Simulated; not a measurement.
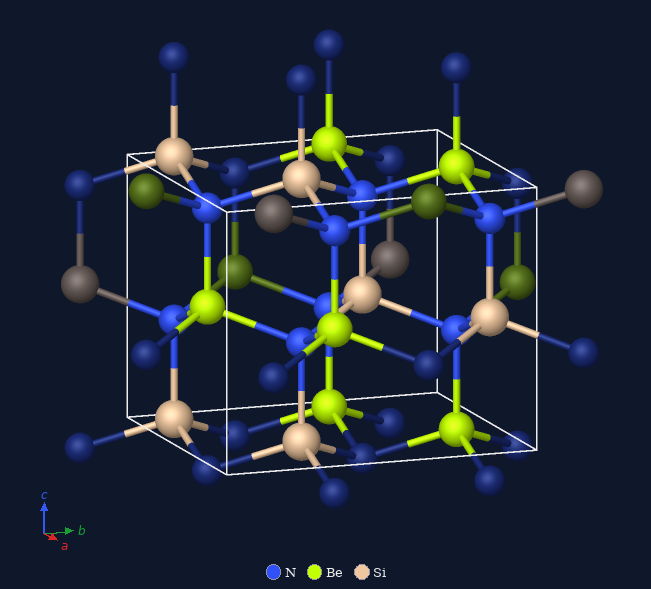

Shown here is a ball-and-stick view of the crystal, taken slightly off an axis. Atoms at the boundary of the conventional unit cell (the box) are drawn once for each face, edge or corner they touch. Bonds that leave the box are completed with the atoms at their other ends, in fainter colours. Cell: a = 5.03 Å, b = 5.81 Å, c = 4.72 Å, α = 90.00°, β = 90.00°, γ = 90.00°.

The geometry is that of a structure as deposited in the Crystallography Open Database, scaled to 103.2 % of the listed volume, without relaxation. A calculation with the program used it as input.

> Summary of the structure:

The stoichiometry is BeSiN$_{2}$. The symmetry is that of Pna2_1 (No. 33), on a primitive orthorhombic lattice. The cell holds 16 atoms (4 Be, 4 Si, 8 N), Z = 4. About every N there are two Be and two Si in a tetrahedral arrangement (about 1.8 Å to Be, 1.8 Å to Si). Each Be atom has four N in a tetrahedral arrangement at about 1.8 Å around it. Si is linked to four N in a tetrahedral arrangement at about 1.8 Å. The bonds build a three-dimensional framework.

Level of theory: DFT, PAW plane waves, r2SCAN. Settings were 500 eV cutoff, the zone sampled with 5×5×6 points, Fermi-Dirac smearing of 0.1 eV, no spin polarisation.

> How large a gap does the method give, if there is one?

An insulator at this level, with a gap of 5.70 eV on the k-mesh.

> List the Bader charges.

Be +1.73 e; Si +3.14 e; N -2.43 e.

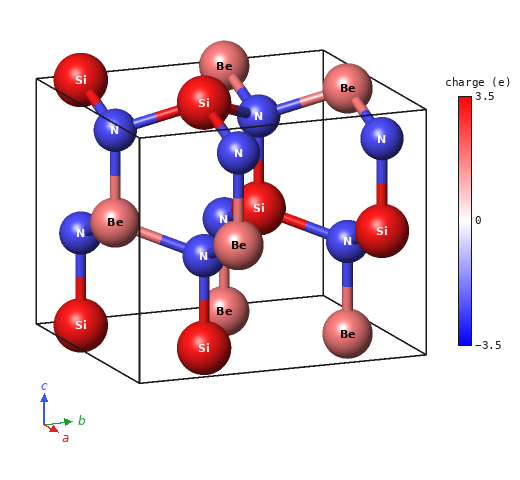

The atoms coloured by those charges. The run's cell of 16 atoms is drawn.

> Can this geometry be taken as optimised?

No. The largest force is 0.95 eV/Å, on N. The pressure is -9.8 GPa, so the cell would contract.

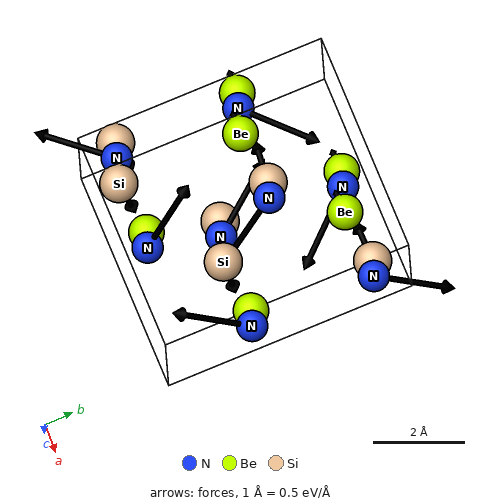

The forces as arrows. The run's cell of 16 atoms is drawn.

Cost: the run behind this (16 atoms in its input) took 3.3 min of wall time on one thread (processor not recorded). The program was a development build.
